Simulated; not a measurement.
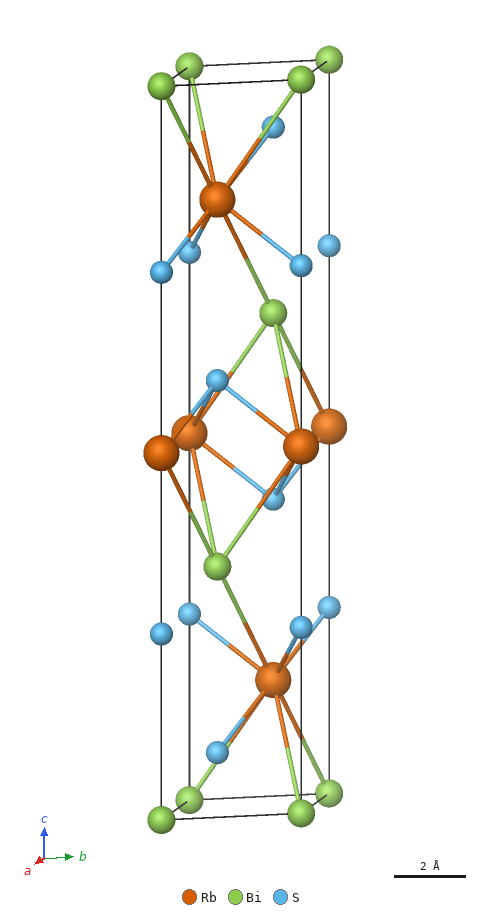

The figure gives a ball-and-stick picture of the atoms, viewed slightly off an axis. One conventional unit cell is framed, with atoms on its boundary repeated.

Edges and angles: a = 4.19 Å, b = 4.19 Å, c = 21.00 Å, α = 90.00°, β = 90.00°, γ = 120.00°.

Count the atoms and give the formula.

Answer. RbBiS₂. The cell holds 3 Rb, 3 Bi, 6 S, counting shared atoms by their share.

Give the crystal system and centring.

Answer. Rhombohedral (trigonal R) lattice; the crystal system is trigonal.

What space-group symmetry does the structure have?

Answer. R-3m (No. 166), with Rb on 3b, Bi on 3a and S on 6c.

The starting point was a structure listed in the Materials Project, with elements exchanged, so it need not be a known form of the compound. The cell was then strained or its atoms displaced on purpose. It was the input of a calculation with the program.

At this level of theory the cell isn't at rest (force components up to 1.5 eV/Å), so its distances can differ from those at equilibrium, the more so the softer the solid.

The PBEsol single point behind this (4 atoms in its input) took 25 s on one thread (processor not recorded). Launch command: `dft run input.yaml --threads 1 --pin off --max-ram 1331MiB --backend cpu --events-out ev --progress --plain --runs-dir out`. The program was a development build.
